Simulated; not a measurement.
## Single-point calculation of Cu2O

The run: single-point calculation of Cu2O (Pn-3m, 6 atoms in the cell). Method and program: DFT PBE+U, scalar-relativistic, plane waves, PAW, Ueff = 4 eV on Cu d, spin-polarised.

The structure derives from an entry of the Crystallography Open Database.

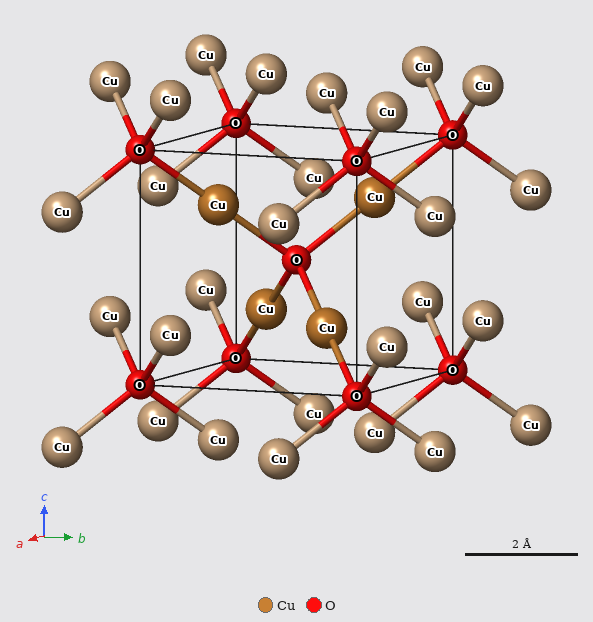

**Figure 1.** The input geometry (ball-and-stick view of the cell of the calculation, seen slightly off an axis; neighbours outside the cell are drawn fainter). An atom can appear more than once, as a periodic image. Near neighbours in the periodic cell (some may lie outside the picture): Cu has 2 O at 1.84 Å; O has 4 Cu at 1.84 Å.

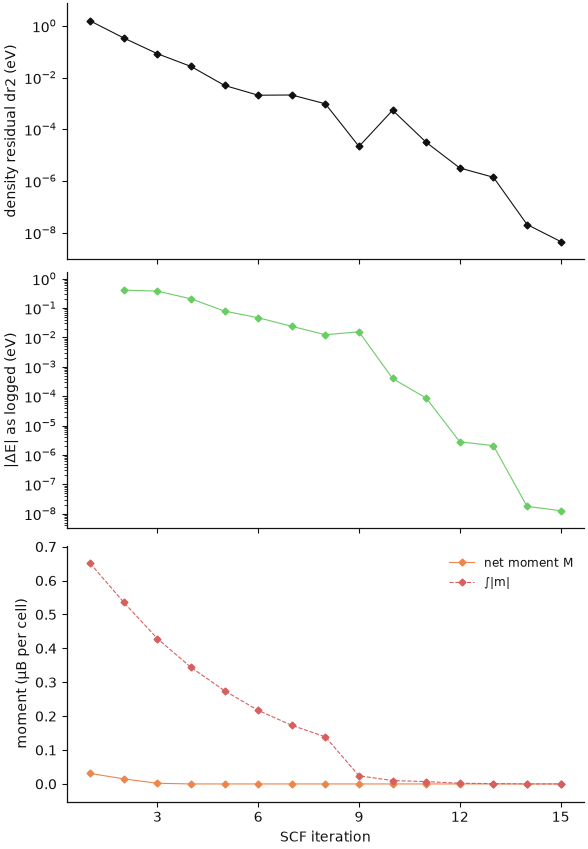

**Figure 2.** Convergence of the self-consistent field: density residual dr2, size of the energy change and magnetic moment against the SCF iteration. The residual comes down, with one marked jump up, by a factor of about 25, at step 10. The net moment stays at 0.0 μB per cell, and ∫|m| falls to zero.

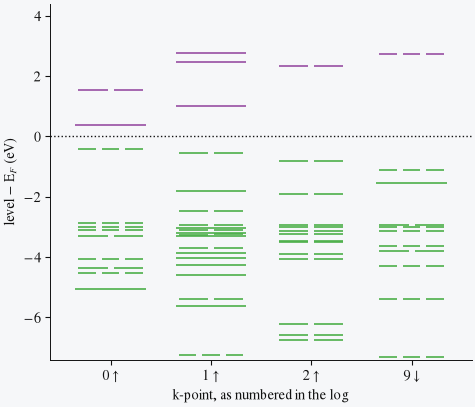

**Figure 3.** Kohn–Sham levels near the Fermi level (dotted) at the few k-points that the log prints; levels within 0.02 eV of each other stand side by side. Among these points the highest filled and lowest empty levels are 0.79 eV apart, which is the gap on the mesh.

The input and output of the run follow.

Input file
```yaml
crystal:
  lattice:
    - [4.26, 0.0, 0.0]
    - [0.0, 4.26, 0.0]
    - [0.0, 0.0, 4.26]
  atoms:
    - { symbol: Cu, position: [0.25, 0.25, 0.25], spin: 1.0 }
    - { symbol: Cu, position: [0.25, 0.75, 0.75], spin: 1.0 }
    - { symbol: Cu, position: [0.75, 0.75, 0.25], spin: 1.0 }
    - { symbol: Cu, position: [0.75, 0.25, 0.75], spin: 1.0 }
    - { symbol: O, position: [0.0, 0.0, 0.0] }
    - { symbol: O, position: [0.5, 0.5, 0.5] }
basis:
  ecutwfc: 420
kpoints:
  mp_grid: { grid: [4, 4, 4] }
hamiltonian:
  xc: pbe
  hubbard: { sites: [{ species: Cu, l: d, u_eff: 4.0 }] }
scf:
  occupations: { method: gaussian, width: 0.1 }
  lower_state_search: "off"
output:
  forces: true
  stress: true
  eigenvalues: true
  populations: true
magnetization:
  spin_polarized: true
```

Command:
```bash
dft run input.yaml --threads 2 --pin off --max-ram 5120MiB --backend cpu --events-out ev --progress --plain --runs-dir out
```

Log
```
Cu: projections on atomic orbitals take those of the free atom [Ne] 3s2 3p6 3d10 4s1, of charge +0.00 (hamiltonian.pseudopotentials.projection_atoms); the dataset's partial waves leave at most 2.0e-6 of an orbital's norm unspanned inside its sphere
O: projections on atomic orbitals take those of the free atom [He] 2s2 2p4, of charge +0.00 (hamiltonian.pseudopotentials.projection_atoms); the dataset's partial waves leave at most 1.9e-8 of an orbital's norm unspanned inside its sphere
Engine: dft, x86_64-unknown-linux-gnu
Pseudopotentials: kind: paw
Pseudopotential: Cu, paw, valence charge 19, recommended cutoff 420 eV (normal), Cu.paw
Pseudopotential: O, paw, valence charge 6, recommended cutoff 420 eV (normal), O.paw
Functional definition: PBE
  parameter kappa = 0.804
  parameter beta = 0.06672455060314922
  exchange = pbe_x(kappa = kappa, mu = beta*pi^2/3)
  correlation = pbe_c(beta = beta)
Crystal: 6 atoms, lattice volume = 77.309 Å³
Basis set: ecut = 420 eV, 1503 PW (Γ), exchange–correlation on 60×60×60 points (8 copies of the dense FFT grid, shifted against one another)
Bands: 56, of which v1, the nominal top of the filled ones, is band 44 counted from 1 (43 counted from 0)
Symmetry: 48 space group operations
Space group: Pn-3m (ITA 224), of the structure as read, at distance tolerance 4.3e-5 Å
Magnetic group: BNS 224.110 (UNI 1612), of the structure as read, at distance tolerance 4.3e-5 Å
k-points: 10 of 64
Non-local potential: Cu, projectors of the file, l = 0: 3, l = 1: 2, l = 2: 3, l = 3: 1
Non-local potential: O, projectors of the file, l = 0: 2, l = 1: 2, l = 2: 1
PAW form: soft (Blöchl's): semilocal exchange-correlation on the pseudo side does not see the compensation charge
PAW one-centre angular grid: Cu, 590 points (default); XC on 64 Gauss nodes
PAW one-centre angular grid: O, 110 points (default); XC on 64 Gauss nodes
Initial density: superposition of atomic densities (chi_scale 0.1, normalization cell, long waves kept (reshape's long-wave potential 0.00 eV rms))
Starting moments: Σ|m| = 4 μB on 4 of 6 sites
Initial wavefunctions: pseudopotential atomic-orbital guess
Functional: x = pbe(κ = 0.804, μ = 0.2195149727645171), c = pbe(β = 0.06672455060314922)
iter 1 solved again at ethr=1.74e-3 eV; its pass at ethr=3.10e-3 eV (dr2=1.53e0 eV) is discarded
SCF iter   1: F=—  HF=-27629.610892 eV  |F-HF|=—  |Δ(HF+E_count)|=         —  Δρ=1.07e-1 (↑1.07e-1 ↓1.04e-1)  dr2=1.55e0  dr2_m=7.28e0  M=0.031 μB ∫|m|=0.651 μB  β_m=0.30  ethr=1.74e-3  ⟨swp⟩=1.4  Hψ=5034  notcnv=0
preconditioner: auto → Resta (q_TF=auto, 2.788 Å⁻¹)  ε∞=7.3  [insulator: Δε(μ)=0.667 eV  Ē_g=12.637 eV  σ=0.100 eV  W_gap=0.68  n_scr=26 (ndim 8)  ℏωp=31.6 eV  f_vac=0.004  D(μ)=0.26/eV (n_scr^D=0)  ε∞_Penn≈7.3]
spin=Collinear: Resta preconditioning applied to the charge; magnetization (m = ρ↑ − ρ↓) channel mixes plain (no charge-response kernel on spin).
SCF iter   2: F=—  HF=-27630.021931 eV  |F-HF|=—  |Δ(HF+E_count)|=   4.11e-1  Δρ=8.17e-2 (↑8.17e-2 ↓6.82e-2)  dr2=3.38e-1  dr2_m=3.82e0  M=0.015 μB ∫|m|=0.536 μB  β_m=0.30  ethr=1.74e-3  ⟨swp⟩=2.2  Hψ=1605  notcnv=0
preconditioner: auto → Kerker (q_TF=auto, 2.788 Å⁻¹)  [metal: Δε(μ)=0.077 eV  Ē_g=12.607 eV  σ=0.100 eV  W_gap=0.38  n_scr=26 (ndim 8)  ℏωp=31.6 eV  f_vac=0.006  D(μ)=0.25/eV (n_scr^D=0)]
spin=Collinear: Kerker preconditioning applied to the charge; magnetization (m = ρ↑ − ρ↓) channel mixes plain (no charge-response kernel on spin).
SCF iter   3: F=—  HF=-27630.400774 eV  |F-HF|=—  |Δ(HF+E_count)|=   3.79e-1  Δρ=5.86e-2 (↑5.86e-2 ↓4.97e-2)  dr2=8.34e-2  dr2_m=2.04e0  M=0.002 μB ∫|m|=0.429 μB  β_m=0.30  ethr=3.84e-4  ⟨swp⟩=2.6  Hψ=1806  notcnv=0  defer=84
SCF iter   4: F=—  HF=-27630.608163 eV  |F-HF|=—  |Δ(HF+E_count)|=   2.07e-1  Δρ=4.19e-2 (↑4.19e-2 ↓3.65e-2)  dr2=2.68e-2  dr2_m=1.08e0  M=0.000 μB ∫|m|=0.344 μB  β_m=0.30  ethr=9.48e-5  ⟨swp⟩=2.4  Hψ=1480  notcnv=0  defer=84
SCF iter   5: F=—  HF=-27630.687370 eV  |F-HF|=—  |Δ(HF+E_count)|=   7.92e-2  Δρ=2.93e-2 (↑2.93e-2 ↓2.80e-2)  dr2=4.94e-3  dr2_m=5.82e-1  M=0.000 μB ∫|m|=0.275 μB  β_m=0.30  ethr=3.04e-5  ⟨swp⟩=2.2  Hψ=1593  notcnv=0  defer=84
SCF iter   6: F=—  HF=-27630.734492 eV  |F-HF|=—  |Δ(HF+E_count)|=   4.71e-2  Δρ=2.22e-2 (↑2.01e-2 ↓2.22e-2)  dr2=2.07e-3  dr2_m=3.16e-1  M=0.000 μB ∫|m|=0.217 μB  β_m=0.30  ethr=5.62e-6  ⟨swp⟩=2.0  Hψ=1628  notcnv=0  defer=86
SCF iter   7: F=—  HF=-27630.758480 eV  |F-HF|=—  |Δ(HF+E_count)|=   2.40e-2  Δρ=1.66e-2 (↑1.46e-2 ↓1.66e-2)  dr2=2.11e-3  dr2_m=1.73e-1  M=0.000 μB ∫|m|=0.173 μB  β_m=0.30  ethr=2.35e-6  ⟨swp⟩=2.0  Hψ=1478  notcnv=0  defer=91
Mixer restart at iter 7: flushing history
spin-set hold released at iteration 7 (site moments contracting): the magnetisation degrees of freedom join the quasi-Newton model from the next iteration; the mixer history was flushed
SCF iter   8: F=—  HF=-27630.770863 eV  |F-HF|=—  |Δ(HF+E_count)|=   1.24e-2  Δρ=1.22e-2 (↑1.09e-2 ↓1.22e-2)  dr2=9.61e-4  dr2_m=9.50e-2  M=0.000 μB ∫|m|=0.139 μB  β_m=0.65  ethr=2.35e-6  ⟨swp⟩=1.9  Hψ=1338  notcnv=0  defer=95
SCF iter   9: F=—  HF=-27630.786491 eV  |F-HF|=—  |Δ(HF+E_count)|=   1.56e-2  Δρ=4.63e-4 (↑4.32e-4 ↓4.63e-4)  dr2=2.16e-5  dr2_m=1.37e-4  M=0.000 μB ∫|m|=0.024 μB  β_m=0.82  ethr=1.09e-6  ⟨swp⟩=2.1  Hψ=1937  notcnv=0  defer=98
SCF iter  10: F=—  HF=-27630.786892 eV  |F-HF|=—  |Δ(HF+E_count)|=   4.01e-4  Δρ=7.68e-4 (↑7.68e-4 ↓3.71e-4)  dr2=5.42e-4  dr2_m=3.18e-5  M=0.000 μB ∫|m|=0.010 μB  β_m=0.82  ethr=2.45e-8  ⟨swp⟩=2.6  Hψ=2066  notcnv=0  defer=98
SCF iter  11: F=—  HF=-27630.786806 eV  |F-HF|=—  |Δ(HF+E_count)|=   8.62e-5  Δρ=2.79e-4 (↑7.48e-5 ↓2.79e-4)  dr2=3.12e-5  dr2_m=1.45e-5  M=0.000 μB ∫|m|=0.007 μB  β_m=0.82  ethr=2.45e-8  ⟨swp⟩=2.5  Hψ=2022  notcnv=0  defer=98
SCF iter  12: F=—  HF=-27630.786803 eV  |F-HF|=—  |Δ(HF+E_count)|=   2.79e-6  Δρ=8.11e-5 (↑2.51e-5 ↓8.11e-5)  dr2=3.16e-6  dr2_m=9.70e-7  M=0.000 μB ∫|m|=0.002 μB  β_m=0.91  ethr=2.45e-8  ⟨swp⟩=2.0  Hψ=1884  notcnv=0  defer=100
SCF iter  13: F=—  HF=-27630.786805 eV  |F-HF|=—  |Δ(HF+E_count)|=   2.07e-6  Δρ=4.55e-5 (↑1.36e-5 ↓4.55e-5)  dr2=1.39e-6  dr2_m=2.29e-7  M=0.000 μB ∫|m|=0.001 μB  β_m=0.96  ethr=3.59e-9  ⟨swp⟩=2.0  Hψ=1432  notcnv=0  defer=100
iter 14 did not close the SCF: its close was put off for a magnetic moment that had not settled (scf_convergence_deferred on its scf_iter line)
SCF iter  14: F=-27630.786805 eV  HF=-27630.786805 eV  |F-HF|=8.31e-9  |Δ(HF+E_count)|=   1.77e-8  Δρ=3.87e-6 (↑3.87e-6 ↓2.03e-6)  dr2=2.07e-8  dr2_m=2.61e-9  M=0.000 μB ∫|m|=0.000 μB  β_m=0.98  ethr=1.14e-10  ⟨swp⟩=7.5  Hψ=4951  notcnv=0
SCF iter  15: F=-27630.786805 eV  HF=-27630.786805 eV  |F-HF|=2.11e-10  |Δ(HF+E_count)|=   1.26e-8  Δρ=1.60e-6 (↑1.23e-6 ↓1.60e-6)  dr2=4.55e-9  dr2_m=8.43e-11  M=-0.000 μB ∫|m|=0.000 μB  ethr=2.35e-11  ⟨swp⟩=1.8  Hψ=2973  notcnv=0
WARN: the starting moments were not kept: the SCF closed with an absolute magnetisation of 1.2e-5 μB, where they sum to 4 μB in size (4 sites). That is at most 0.1 of that sum. Measured as dr2_m measures the in/out step, that magnetisation stands 3.1e-11 eV from none, at or under the dr2_threshold of 1.0e-7 eV: it is no larger than a step whose dr2_m would equal this threshold. The system may hold no moment; this SCF shows only that its start led to no more than that. To try another start: raise the starting moments (crystal.atoms[].spin, magnetization.per_species, magnetization.initial_magnetization, or on a non-collinear deck that types none of these the spinor_matrix: blocks that start its atoms; where the total moment is fixed, keep their sum and leave initial_magnetization as it is; typed ones take the place of any that the run laid by itself, positive ones on a crystal's lanthanoids without a Hubbard term where scf.initial_density.shell_occupations: [] is typed) or, if the notice of its spin-set hold's release reads "site moments contracting" or "site moments show no strong build", lengthen the hold (scf.mixing.spin_hold: { on: { confirm: 4 } }). Each may lead to a state that holds a moment. A second SCF, from the converged charge density, with the starting moments and any scf.initial_density.shell_occupations laid on it anew, would have followed, and was not run: the deck does not ask for one (magnetization.retry_lost_moments is false, the default). To let it run, set magnetization.retry_lost_moments: true and run the deck again, where that key's refused combinations let it; where memory then withholds it, that run's warning says so.
SCF 1 converged in 15 iterations: F = -27630.786805 eV  dr2 = 4.55e-9
  greatest PAW one-centre occupation: 1.000 electrons in one spin orbital (limit 2), on the Cu atom at site 3 (counted from 0), in its partial waves of l = 0
SCF converged after 15 iterations
Magnetization: -0.0000 μB (44.0000 up, 44.0000 down)
Absolute magnetization: 0.0000 μB (∫|ρ↑−ρ↓|, with the PAW one-centre terms)
Spin contamination: 0.0000 ħ² per cell (⟨S²⟩ above its minimum at these occupations)
Per-site moments (μB) at R_I (Å): [(-1.3127037935735034e-6, 0.7609115704001023), (-1.3127037935527913e-6, 0.7609115704001023), (-1.3127037935985269e-6, 0.7609115704001023), (-1.3127037938324636e-6, 0.7609115704001023), (5.157553746933241e-7, 0.7609115704001023), (5.157553747484552e-7, 0.7609115704001023)]
Free energy (F): -27630.786805 eV
Harris-Foulkes:  -27630.786805 eV  (|F-HF|=2.11e-10)
Internal energy: -27630.786805 eV  (E = F + TS)
E sigma→0 (E₀):  -27630.786805 eV
Fermi energy:    10.687993 eV
--- Per-component energies (eV) ---
  E_band       = -1873.692935
  E_kinetic    = 1548.908970
  E_local      = -19790.240519  (includes V_loc(G=0)·N_el)
  E_nonlocal   = 1694.196278
  E_hartree    = 8659.599996
  E_xc         = -497.868959
  E_vxc        = -639.967357  (∫ρ·V_xc dr)
  E_hubbard    = 1.937657  (on-site DFT+U / exact-exchange correction)
  E_vhub       = -73.959766  (the Hubbard potential's part of the band-sum identity)
  E_paw        = -6997.067142  (= ΣΔE_a)
  E_vpaw       = -1931.837342  (= ΣTr[D̂ρ^β])
  E_aug_tail   = 0.006064  (compensation charges beyond the density's cutoff)
  E_ewald      = -12250.259150
  E_smearing   = -0.000000  (= −TS)
  E_closure    = -0.000000  (closes the sum)
  Σ components = -27630.786805   (vs F -27630.786805, Δ=0.00e0)
--- Forces (eV/Å), atoms counted from 1 ---
  atom   1  Cu     0.00000000    -0.00000000    -0.00000000
  atom   2  Cu     0.00000000    -0.00000000     0.00000000
  atom   3  Cu     0.00000000    -0.00000000    -0.00000000
  atom   4  Cu     0.00000000    -0.00000000     0.00000000
  atom   5  O     -0.00000000    -0.00000000     0.00000000
  atom   6  O     -0.00000000    -0.00000000     0.00000000
  max |Σ_I F_I| component: 1.16e-18 eV/Å
--- Stress (GPa, compression-positive) ---
        5.793121       0.000000       0.000000
        0.000000       5.793121       0.000000
        0.000000       0.000000       5.793121
  P = ⅓ Tr σ = 5.7931 GPa (57.931 kbar)
--- Band table (eV; the first three rows and the last of 20) ---
  k-point 0 ↑: bands = ["-100.5806", "-100.5800", "-100.5800", "-100.5800", "-58.0756", "-58.0609", "-58.0609", "-58.0609", "-57.9573", "-57.9573", "-57.9495", "-57.9495", "-57.9495", "-57.9460", "-57.9460", "-57.9460", "-9.2985", "-8.4396", "3.1894", "3.1894", "3.1894", "5.6424", "6.1726", "6.1726", "6.1726", "6.3205", "6.3205", "6.6202", "6.6202", "6.6202", "7.3901", "7.3901", "7.5890", "7.5890", "7.5890", "7.6799", "7.6799", "7.6799", "7.8281", "7.8281", "7.8281", "10.2848", "10.2848", "10.2848", "11.0777", "12.2308", "12.2308", "18.9418", "18.9418", "18.9418", "20.3039", "20.3039", "20.3039", "21.5271", "23.7388", "23.7388"]
  k-point 1 ↑: bands = ["-100.5805", "-100.5801", "-100.5797", "-100.5797", "-58.0735", "-58.0631", "-58.0609", "-58.0609", "-57.9564", "-57.9557", "-57.9508", "-57.9492", "-57.9492", "-57.9477", "-57.9464", "-57.9464", "-9.1775", "-8.5719", "3.4342", "3.4440", "3.4440", "5.0761", "5.2986", "5.2986", "6.1112", "6.4368", "6.6653", "6.8109", "6.9952", "6.9952", "7.4037", "7.4344", "7.4480", "7.4889", "7.5918", "7.5918", "7.6567", "7.7660", "7.7660", "8.2016", "8.2016", "8.8916", "10.1309", "10.1309", "11.7045", "13.1458", "13.4519", "18.0238", "18.3789", "18.6899", "18.6899", "19.3275", "19.3275", "23.1257", "23.3357", "24.1969"]
  k-point 2 ↑: bands = ["-100.5802", "-100.5802", "-100.5794", "-100.5794", "-58.0684", "-58.0684", "-58.0609", "-58.0609", "-57.9537", "-57.9537", "-57.9518", "-57.9518", "-57.9489", "-57.9489", "-57.9470", "-57.9470", "-8.8802", "-8.8802", "3.9558", "3.9558", "4.1111", "4.1111", "4.4856", "4.4856", "6.6244", "6.6244", "6.8066", "6.8066", "7.1768", "7.1768", "7.2193", "7.2193", "7.4408", "7.4408", "7.5427", "7.5427", "7.6756", "7.6756", "7.7401", "7.7401", "8.7662", "8.7662", "9.8853", "9.8853", "13.0343", "13.0343", "15.2591", "15.2591", "18.4378", "18.4378", "18.7148", "18.7148", "20.3093", "20.3093", "24.6674", "24.6674"]
  k-point 9 ↓: bands = ["-100.5814", "-100.5814", "-100.5814", "-100.5811", "-58.0762", "-58.0608", "-58.0608", "-58.0608", "-57.9565", "-57.9565", "-57.9565", "-57.9464", "-57.9464", "-57.9462", "-57.9462", "-57.9462", "-9.1559", "-8.5176", "3.3606", "3.3606", "3.3606", "5.2879", "5.2879", "5.2879", "6.4067", "6.4067", "6.4067", "6.8849", "6.8849", "7.0668", "7.0668", "7.0668", "7.5617", "7.5617", "7.5617", "7.6903", "7.6903", "7.6903", "7.7674", "7.7674", "9.1385", "9.5803", "9.5803", "9.5803", "13.4359", "13.4359", "13.4359", "15.8302", "15.8302", "15.8302", "18.0633", "18.7131", "24.9238", "24.9238", "25.9896", "25.9896"]
Occupation matrices written to [file]
--- Löwdin populations: 6 sites ---
  site symbol       q [e]    m [muB]
     0     Cu     18.4617    -0.0000
     1     Cu     18.4617    -0.0000
     2     Cu     18.4617    -0.0000
     3     Cu     18.4617    -0.0000
     4      O      6.9245     0.0000
     5      O      6.9245     0.0000
  spilling = 0.003458 (of n_electrons = 88.000000)
```

File populations.tsv
```
# site	symbol	l	j	q_up	q_dn
# orbitals = lowdin
# n_electrons = 88.000000
# spilling = 0.003458
# projection_atom_Cu: [Ne] 3s2 3p6 3d10 4s1
# projection_atom_O: [He] 2s2 2p4
0	Cu	0_3S	-	0.998793	0.998793
0	Cu	0_4S	-	0.364673	0.364673
0	Cu	1_3P	-	2.999378	2.999378
0	Cu	2_3D	-	4.867982	4.867983
1	Cu	0_3S	-	0.998793	0.998793
1	Cu	0_4S	-	0.364673	0.364673
1	Cu	1_3P	-	2.999378	2.999378
1	Cu	2_3D	-	4.867982	4.867983
2	Cu	0_3S	-	0.998793	0.998793
2	Cu	0_4S	-	0.364673	0.364673
2	Cu	1_3P	-	2.999378	2.999378
2	Cu	2_3D	-	4.867982	4.867983
3	Cu	0_3S	-	0.998793	0.998793
3	Cu	0_4S	-	0.364673	0.364673
3	Cu	1_3P	-	2.999378	2.999378
3	Cu	2_3D	-	4.867982	4.867983
4	O	0_2S	-	0.882829	0.882829
4	O	1_2P	-	2.579432	2.579431
5	O	0_2S	-	0.882829	0.882829
5	O	1_2P	-	2.579432	2.579431
```

Key numbers

```json
{"quantity": "outcome", "value": "converged"}
{"quantity": "space group (tolerance 0.01 Å)", "value": "Pn-3m (224)"}
{"quantity": "electrons treated", "value": "88"}
{"quantity": "free energy", "value": "−27630.7868 eV"}
{"quantity": "Fermi energy", "value": "10.688 eV"}
{"quantity": "gap on the k-point mesh", "value": "0.79 eV"}
{"quantity": "net moment of the cell", "value": "0.00 μB"}
{"quantity": "integrated absolute moment", "value": "0.00 μB"}
{"quantity": "pressure", "value": "5.79 GPa"}
{"quantity": "largest force (length of the vector)", "value": "under 0.001 eV/Å"}
{"quantity": "hardware", "value": "2 threads of Oxide Virtual Turin-like (Zen 5), 32 GiB of memory available, shared host"}
{"quantity": "wall time", "value": "5.7 s (CPU time 6.7 s)"}
{"quantity": "peak memory", "value": "0.45 GiB"}
```

Remarks

The electronic state found may not be the lowest one. The program warns: some starting moments were not kept. The cell is under a pressure of 5.8 GPa at this level, so it is not at its equilibrium volume.
